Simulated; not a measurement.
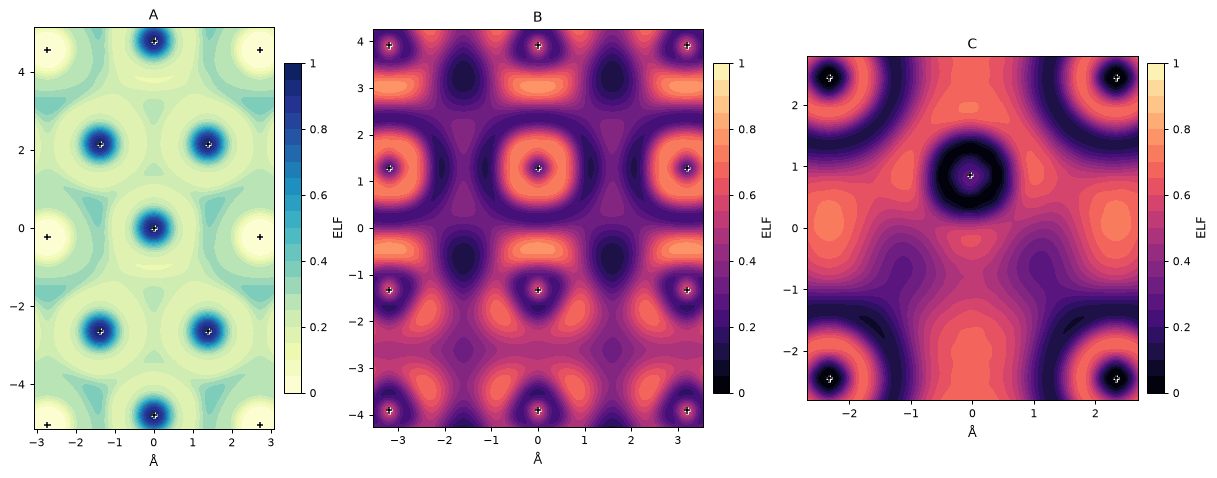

The ELF of 3 systems, each on a plane through atoms (crosses mark nuclei in the plane).

Computed with an electronic-structure code, DFT PBEsol, scalar-relativistic, plane waves, PAW.

System 1: Cu$_{3}$Sn, the (100) plane of the conventional cell. Space group Pmmn; computed without spin polarisation.

```cif
data_structure
_symmetry_space_group_name_H-M 'P 1'
_symmetry_Int_Tables_number 1
_cell_length_a 4.2374
_cell_length_b 5.4440
_cell_length_c 4.7979
_cell_angle_alpha 90.000
_cell_angle_beta 90.000
_cell_angle_gamma 90.000
_cell_volume 110.68
loop_
_atom_site_label
_atom_site_type_symbol
_atom_site_fract_x
_atom_site_fract_y
_atom_site_fract_z
_atom_site_occupancy
Cu1 Cu 0.50000 0.00000 0.29579 1
Cu2 Cu 0.00000 0.50000 0.70421 1
Cu3 Cu 0.00000 0.24620 0.15379 1
Cu4 Cu 0.00000 0.75380 0.15379 1
Cu5 Cu 0.50000 0.74620 0.84621 1
Cu6 Cu 0.50000 0.25380 0.84621 1
Sn1 Sn 0.00000 0.00000 0.65406 1
Sn2 Sn 0.50000 0.50000 0.34594 1
```

System 2: TiAl$_{3}$, the (100) plane of the conventional cell. Space group P1; a structure from a database of computed crystals, not necessarily the ambient phase; changed on purpose from its base cell (atom 4 (Al) moved -0.060 A along Cartesian [1 1 0]); computed without spin polarisation.

```
CELL_PARAMETERS angstrom
2.78139 0.00000 0.00000
0.00000 4.67107 0.00000
0.00000 0.00000 4.89340
ATOMIC_POSITIONS crystal
Ti 0.00000 0.50000 0.16317
Al 0.50000 0.50000 0.66405
Al 0.50000 0.00000 0.33311
Al 0.98475 0.99092 0.83967
```

System 3: Si$_{2}$Mo, the (010) plane of the conventional cell. Space group I4/mmm; computed without spin polarisation.

```
Si Mo
1.0
     3.19007    0.00000    0.00000
     0.00000    3.19007    0.00000
     0.00000    0.00000    7.82138
Si Mo
4 2
Direct
  0.00000 0.00000 0.33506
  0.50000 0.50000 0.83506
  0.00000 0.00000 0.66494
  0.50000 0.50000 0.16494
  0.00000 0.00000 0.00000
  0.50000 0.50000 0.50000
```

Which map belongs to which system?

Panel A is system 1, Cu$_{3}$Sn: the plane holds Cu and Sn. Cu–Cu (2.56 Å): the ELF is about 0.25 at the midpoint; no localised pair shows between them. Panel B is system 3, Si$_{2}$Mo: the plane holds Si and Mo. Si–Mo (2.62 Å): the ELF peaks at about 0.80 in the valence shell of Si, 0.9 Å from its nucleus, and is about 0.40 at the midpoint. Panel C is system 2, TiAl$_{3}$: the plane holds Ti and Al. Ti–Al (2.79 Å): the ELF is about 0.35 at the midpoint.

Wall-clock times: PBEsol single point (4 atoms), 78 s on one thread; PBEsol cell relaxation (2 runs, 3 to 8 atoms), 49 s to 3.2 min each on 1 to 4 threads. They ran on various AMD EPYC, Arm Neoverse and Intel Xeon processors. Launch command of the longest: `dft run input.yaml --threads 1 --pin off --max-ram 2560MiB --backend cpu --events-out ev --progress --plain --runs-dir out`. The times give a sense of scale, and aren't a controlled comparison. The hosts were shared, and the program was a development build.
